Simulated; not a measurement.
## Run report: TiAl, geometry relaxation (part 2 of 2)

The same run, continued: TiAl (P4/mmm, 2 atoms in the cell); DFT PBEsol, scalar-relativistic, plane waves, PAW, no spin polarisation; cutoff 420 eV, 14×14×10 k-mesh, Gaussian smearing of 0.1 eV. The structure derives from an entry of the Crystallography Open Database.

Geometry of the input (Å; fractional positions):
```
2.8373  0.0000  0.0000
0.0000  2.8373  0.0000
0.0000  0.0000  4.0591
Ti 0.0000  0.0000  0.0000
Al 0.5000  0.5000  0.5000
```

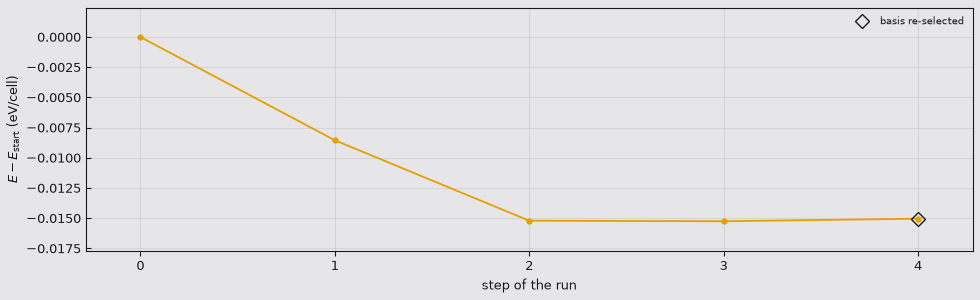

*Progress of the relaxation, step by step (the first geometry is step 0 here and step 1 in the log).*

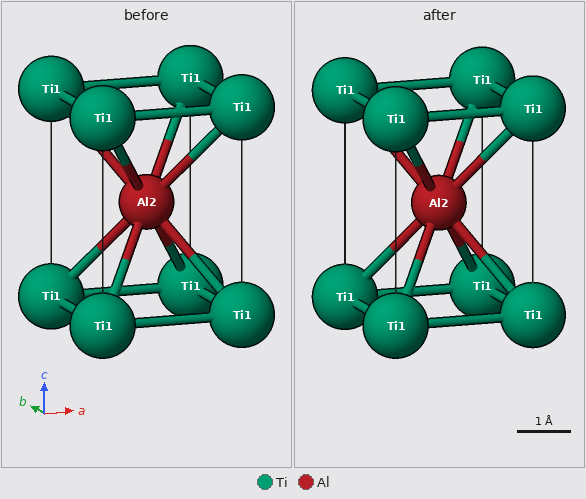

*Before (left) and after (right) the relaxation, at one scale (ball-and-stick view of the cell of the calculation, seen slightly off an axis).*

The atoms keep their places relative to the cell (all moves are under 0.005 Å). Cell: a = b 2.837 → 2.795 Å (−1.5 %), c 4.059 → 4.039 Å (−0.5 %). Volume −3.4 %. Among the contacts that change: Ti1–Ti1 2.837 → 2.795 Å, Al2–Al2 2.837 → 2.795 Å, Ti1–Al2 2.854 → 2.826 Å. The space group stays P4/mmm (No. 123). After 3 geometry steps the energy has fallen by 15.2 meV per cell of the calculation. All forces vanish by symmetry, so only the cell relaxes. Pressure: −3.96 GPa at the start and −0.02 GPa at the end. A last SCF at the same geometry on a re-selected plane-wave basis shifts the energy by +0.2 meV per cell of the calculation. (Atoms are counted from 1 in the order of the input.)

```
basis re-selected at this cell: Δ(F+E_penalty+E_count) = +2.088e-4 eV, ΔP = -0.013 GPa vs the last step (what re-selecting the basis moved, of the pressure what is left beyond the Pulay correction that the steps carried, after the strain that the cell walked since its last selection, with what the two solves' SCF thresholds leave and, on support functions, any second-order correction that the steps lacked; it is no measure of the basis error at this ecutwfc). The dense FFT grid was sized anew with the basis: this SCF ran on 20×20×27 points, the steps before it on 20×20×30, so part of this shift can come from that change (see relax.cell in the input reference). This SCF's stress stands 4.15e-2 GPa from its target on what of the cell is left free (relax.cell.stress_tol is 5.00e-2 GPa) and its largest allowed force component is 1.23e-31 eV/Å (relax.f_tol is 5.00e-3 eV/Å): within both
SCF converged after 6 iterations
Free energy (F): -2999.270202 eV
Harris-Foulkes:  -2999.270202 eV  (|F-HF|=0.00e0)
Internal energy: -2999.261878 eV  (E = F + TS)
E sigma→0 (E₀):  -2999.266040 eV
Entropy (-TS):   -0.008324 eV (-4.162 meV/atom)
Fermi energy:    11.251354 eV
--- Per-component energies (eV) ---
  E_band       = -159.228135
  E_kinetic    = 297.392857
  E_local      = -1064.871409  (includes V_loc(G=0)·N_el)
  E_nonlocal   = 20.564747
  E_hartree    = 457.242043
  E_xc         = -136.991804
  E_vxc        = -151.819769  (∫ρ·V_xc dr)
  E_paw        = -1477.926517  (= ΣΔE_a)
  E_vpaw       = -174.978762  (= ΣTr[D̂ρ^β])
  E_aug_tail   = 0.000116  (compensation charges beyond the density's cutoff)
  E_ewald      = -1094.830433
  E_core_change = 0.158523  (= ΣΔE_core)
  E_smearing   = -0.008324  (= −TS)
  E_closure    = 0.000000  (closes the sum)
  Σ components = -2999.270202   (vs F -2999.270202, Δ=0.00e0)
--- Forces (eV/Å), atoms counted from 1 ---
  atom   1  Ti    -0.00000000    -0.00000000     0.00000000
  atom   2  Al     0.00000000     0.00000000     0.00000000
  max |Σ_I F_I| component: 4.93e-32 eV/Å
--- Stress (GPa, compression-positive) ---
       -0.041525       0.000000       0.000000
        0.000000      -0.041525       0.000000
        0.000000       0.000000       0.035037
  P = ⅓ Tr σ = -0.0160 GPa (-0.160 kbar)
--- Band table (eV; the first three rows and the last of 216) ---
  k-point 0: bands = ["-45.0571", "-21.5653", "-21.1011", "-21.1011", "2.0960", "9.3047", "10.3696", "10.9021", "13.4882", "13.4882", "14.6589", "17.6095"]
  k-point 1: bands = ["-45.0570", "-21.5672", "-21.1010", "-21.1010", "2.1901", "8.9007", "10.3855", "11.0975", "13.4498", "13.4498", "14.6603", "17.9079"]
  k-point 2: bands = ["-45.0568", "-21.5722", "-21.1009", "-21.1009", "2.4636", "8.0515", "10.4278", "11.4077", "13.3536", "13.3536", "14.6638", "18.6798"]
  k-point 215: bands = ["-44.9252", "-21.5544", "-21.5544", "-21.4513", "8.6277", "8.9320", "8.9320", "13.1952", "13.4446", "13.9488", "15.5274", "15.5274"]
--- Relaxed structure (4 steps of the walk, 4 accepted, 1 SCFs on fresh bases) ---
  F+E_penalty+E_count = -2999.27020171 eV   max|allowed force component| = 1.233e-31 eV/Å   (the final SCF, on the basis selected at the relaxed cell)
  cell:  # Å, volume = 31.5543 Å³
    - [2.795158598389755, 1.7092240226708178e-33, 0.0]
    - [1.7092240226708178e-33, 2.795158598389755, 0.0]
    - [0.0, 0.0, 4.038740475048595]
  atoms:
    - { symbol: Ti, position: [-4.878800787820553e-35, 4.242435467670047e-36, 0.0] }
    - { symbol: Al, position: [0.5, 0.5, 0.5] }
```

## Trajectory as extended XYZ (Å, eV, eV/Å), 5 frames, from step=1 to step=5
```
2
Lattice="2.8373 0.0000 0.0000 0.0000 2.8373 0.0000 0.0000 0.0000 4.0591" Properties=species:S:1:pos:R:3:forces:R:3 step=1 energy=-2999.25516 pressure_GPa=-3.96
Ti    0.0000    0.0000    0.0000    0.0000   0.0000   0.0000
Al    1.4186    1.4186    2.0295    0.0000   0.0000   0.0000
2
Lattice="2.7738 0.0000 0.0000 0.0000 2.7738 0.0000 0.0000 0.0000 4.0045" Properties=species:S:1:pos:R:3:forces:R:3 step=2 energy=-2999.26371 pressure_GPa=3.02
Ti    0.0000    0.0000    0.0000    0.0000   0.0000   0.0000
Al    1.3869    1.3869    2.0023    0.0000   0.0000   0.0000
2
Lattice="2.7974 0.0000 0.0000 0.0000 2.7974 0.0000 0.0000 0.0000 4.0364" Properties=species:S:1:pos:R:3:forces:R:3 step=3 energy=-2999.27036 pressure_GPa=-0.13
Ti    0.0000    0.0000    0.0000    0.0000   0.0000   0.0000
Al    1.3987    1.3987    2.0182    0.0000   0.0000   0.0000
2
Lattice="2.7952 0.0000 0.0000 0.0000 2.7952 0.0000 0.0000 0.0000 4.0387" Properties=species:S:1:pos:R:3:forces:R:3 step=4 energy=-2999.27041 pressure_GPa=-0.00
Ti    0.0000    0.0000    0.0000    0.0000   0.0000   0.0000
Al    1.3976    1.3976    2.0194    0.0000   0.0000   0.0000
2
Lattice="2.7952 0.0000 0.0000 0.0000 2.7952 0.0000 0.0000 0.0000 4.0387" Properties=species:S:1:pos:R:3:forces:R:3 step=5 energy=-2999.27020 pressure_GPa=-0.02
Ti    0.0000    0.0000    0.0000    0.0000   0.0000   0.0000
Al    1.3976    1.3976    2.0194    0.0000   0.0000   0.0000
```

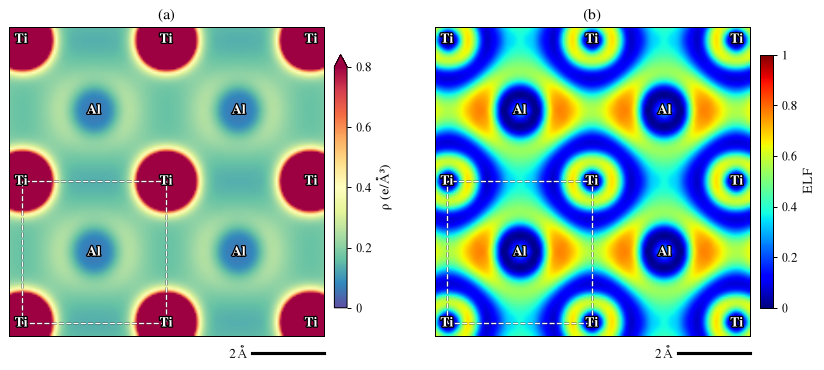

*(a) valence electron density; (b) ELF on the (11̄0) plane of the conventional cell.*

Atoms in the plane: Ti and Al. Away from the nuclei the density in this plane falls to 0.14 e/Å³ at its lowest. The strong features right at Ti lie inside the PAW spheres (semicore, d or f shells) and say nothing about bonding. The plotted fields are those of the smooth pseudo-waves, so they aren't physical inside the PAW spheres.

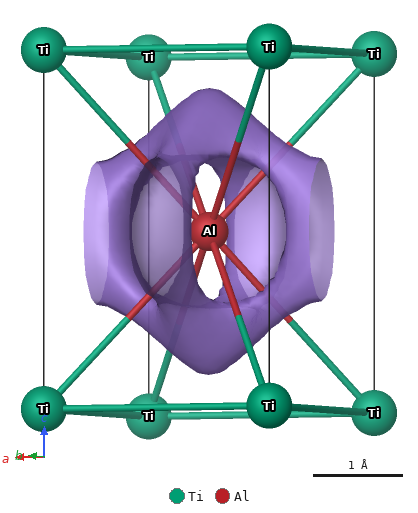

*Isosurface of the electron localisation function at 0.65 (purple), seen at an oblique angle. Only the valence region is drawn (cores and ρ < 0.01 e/Å³ removed). Sticks mark near contacts. The outline is the cell set on symmetry axes.*

Values along some short contacts: Ti–Ti (2.80 Å): the ELF is about 0.30 at the midpoint (no shared electron pair). Al–Al (2.80 Å): the ELF peaks at about 0.70 between the atoms.

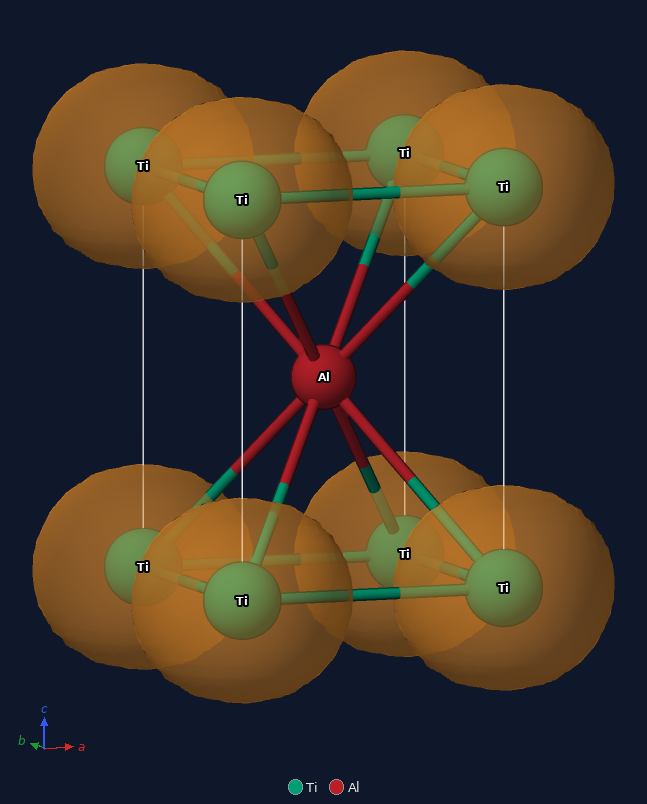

*Isosurface of the valence pseudo-density at 0.3 e/Å³ (orange), seen slightly off an axis. Sticks mark near contacts. The outline is the cell set on symmetry axes.*

At this value the density breaks into separate islands; it holds about 65 % of the electrons treated as valence (semicore included). It is pinched off along the Ti–Ti (2.80 Å), Al–Al (2.80 Å) and Ti–Al (2.83 Å) contacts. On the grid the lowest density along these lines, outside the cores, is 0.24 e/Å³ (Ti–Ti, 2.80 Å), 0.23 e/Å³ (Al–Al, 2.80 Å) and 0.21 e/Å³ (Ti–Al, 2.83 Å).

Cost: a run of the PBEsol cell relaxation behind this (2 atoms in its input) needed 13 s of wall time on one thread of Intel Xeon 6975P-C (Granite Rapids), with a peak memory of 0.46 GiB. Command: `dft run input.yaml --threads 1 --pin off --max-ram 2560MiB --backend cpu --events-out ev --progress --plain --runs-dir out`. The host was shared with other jobs. The program was a development build.
